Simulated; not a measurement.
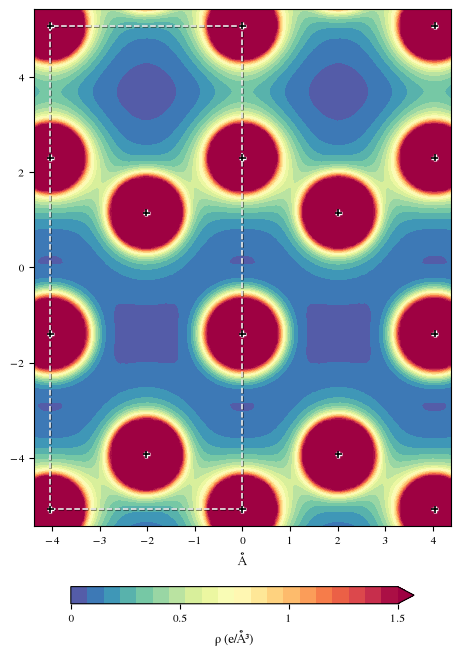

The valence charge density (pseudo) on a plane through atoms (crosses mark nuclei in the plane).

Method: Kohn-Sham DFT of a periodic cell, PBEsol, built-in PAW.

Candidates:
A. Cu, a = 2.44 Å, b = 7.95 Å, c = 2.48 Å, α = 90.00°, β = 90.00°, γ = 90.00°. Space group Cmcm; a cell that goes back to a database of computed crystals (as listed there, or changed since), not necessarily the ambient phase.
B. CaCo2As2, a = 4.04 Å, b = 4.04 Å, c = 10.16 Å, α = 90.00°, β = 90.00°, γ = 90.00°. Space group I4/mmm; a cell that goes back to a database of computed crystals (as listed there, or changed since), not necessarily the ambient phase; computed pressure about −5 GPa in this cell; spin-polarised.

Which candidate gave the map?

Candidate B: CaCo2As2 on the (100) plane of the conventional cell, which holds As, Co and Ca. Co–As (2.32 Å): ρ is about 0.53 e/Å³ halfway. Ca–Co (3.24 Å): ρ is about 0.11 e/Å³ halfway.

Of two timed runs behind this (PBEsol single point; inputs of 2 to 5 atoms), the shorter took 6 s of wall time and the longer 40 s, on 1 to 2 threads of Arm Neoverse V2 or Intel Xeon at 2.3 GHz. The hosts were shared with other jobs. The program was a development build.
